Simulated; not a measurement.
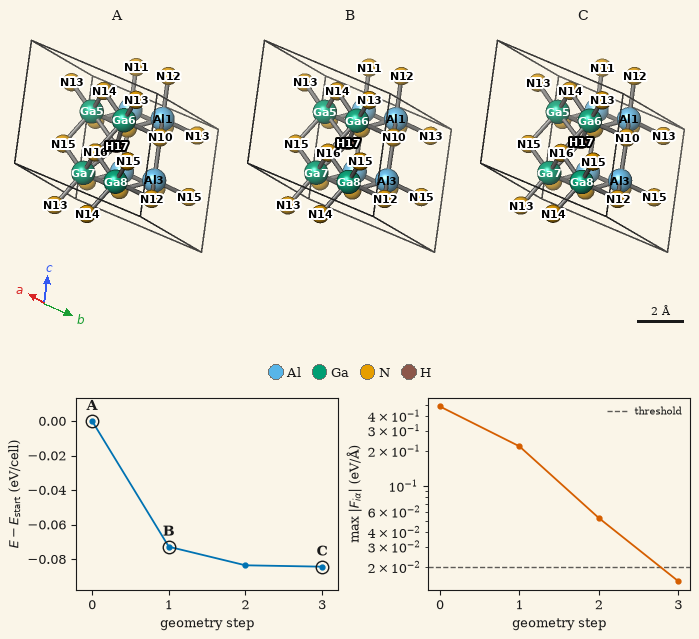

Frames of a relaxation of a defect cell of composition Al4Ga4HN8, marked on the history of the run. The picture is a ball-and-stick view of the cell of the calculation (origin shifted), seen from a free direction.

Case: H interstitial, charge +0, atoms relaxed.

Computed with DFT PBE, scalar-relativistic, plane waves, PAW. (plane-wave cutoff 420 eV; k-point mesh 2 × 2 × 2; occupations gaussian; smearing width 0.02 eV; mesh shifted by (0.5, 0.5, 0.5); collinear spin; atoms relaxed in a fixed cell; force threshold 0.02 eV/Å; at most 60 steps)

> Describe the path.

The atom that moves furthest is the H atom (0.18 Å along [2 −1 3]). Largest moves by element: H 0.18 Å, N 0.03 Å, Ga 0.02 Å, Al 0.02 Å. The cell doesn't change. Among the contacts that change: Ga–H 2.179 → 2.006 Å, Ga–H 2.092 → 2.006 Å, Ga–H 1.945 → 2.012 Å, Ga–N 1.983 → 2.008 Å. Over 3 geometry steps the energy falls by 84.3 meV per cell of the calculation. Largest force component: 0.48 eV/Å at the start, 0.015 eV/Å at the end. From step 0 to 1: the H atom moves most (0.14 Å), energy −72.8 meV per cell of the calculation. From step 1 to 3: the H atom moves most (0.04 Å), energy −11.6 meV per cell of the calculation.

```json
{"step": "0", "E − E(0), meV/atom": "0.00", "largest force component, eV/Å": "0.4837"}
{"step": "1", "E − E(0), meV/atom": "-4.28", "largest force component, eV/Å": "0.2197"}
{"step": "2", "E − E(0), meV/atom": "-4.91", "largest force component, eV/Å": "0.0531"}
{"step": "3", "E − E(0), meV/atom": "-4.96", "largest force component, eV/Å": "0.0152"}
```

Limits of the set-up: the periodic images lie only 6.0 Å apart, so the values are limited by the cell's size.

A run of the PBE relaxation behind this (17 atoms in its input) took 12 s (wall time) on 4 threads of Intel Xeon Platinum 8488C (Sapphire Rapids), with a peak memory of 0.65 GiB. Launch command: `dft run input.yaml --threads 4 --pin off --max-ram 8192MiB --backend cpu --events-out ev --progress --plain --runs-dir out`. The host was shared, and the program was a development build.
